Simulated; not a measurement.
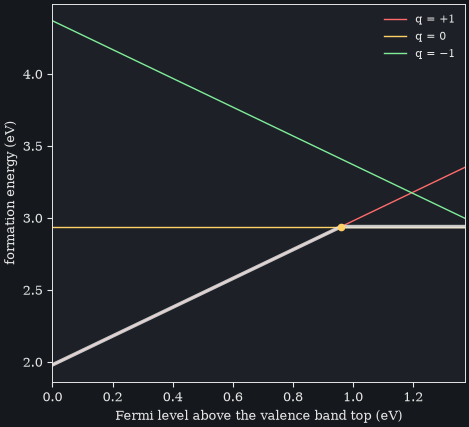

Computed with an electronic-structure code: charge states of a point defect in a periodic supercell, each relaxed, energies over the elements' standard states with the Fermi level at the host's valence band top, point-charge and potential alignment terms added, no band filling term, levels over that top; plane waves with PAW datasets; energies extrapolated to zero smearing. Level: PBE, allowed.

```json
{"setting": "host atoms in supercell", "value": "32"}
{"setting": "wave cutoff", "value": "420 eV"}
{"setting": "k mesh", "value": "2×2×2"}
{"setting": "occupations", "value": "Gaussian"}
{"setting": "smearing width", "value": "0.01 eV"}
{"setting": "k shift", "value": "(0, 0, 0) (mesh steps)"}
{"setting": "start displacement", "value": "0 Å"}
{"setting": "defect kind", "value": "substitution"}
{"setting": "removed element", "value": "Si"}
{"setting": "added element", "value": "Mn"}
{"setting": "defect place", "value": "(0.25, 0.25, 0.25) (fraction of the host cell vector)"}
{"setting": "host gap", "value": "1.373 eV"}
{"setting": "static dielectric xx yy zz", "value": "(10.39, 10.39, 10.39)"}
```

Cell as given: a = 3.097 Å, b = 3.097 Å, c = 3.097 Å, α = 60.00°, β = 60.00°, γ = 60.00°; 2 atoms.

**Figure.** Formation energy of each charge state against the Fermi level for substitution (removed Si, added Mn) in SiC. The thick line follows the lowest charge state; the axis spans the host's computed gap.

The stable charge changes at 0.96 eV (+1/0) above the valence band top. Of the charges run, the lowest is +1 at the valence band top, +1 at mid-gap and 0 at the conduction band bottom, 1.37 eV higher. With the Fermi level at mid-gap the formation energy is 2.7 eV against the elements' standard states.

Keep in mind: charged cell in a neutralising background; coarse k mesh; fractional moment from partly filled bands; narrow smearing for a metal; potential alignment in doubt; small supercell; symmetry that the supercell leaves at the site kept.

Wall time of the runs with 32 atoms in the input: PBE single point, 2.4 s on 4 threads of Arm Neoverse V1; PBE relaxation (3 runs), 40 to 54 s each on 4 threads of Arm Neoverse N1. Launch command: `dft run input.yaml --threads 4 --pin off --max-ram 8192MiB --backend cpu --events-out ev --progress --plain --runs-dir out`. Each time covers all that its run computed. The machines were shared, and the program was a development build.
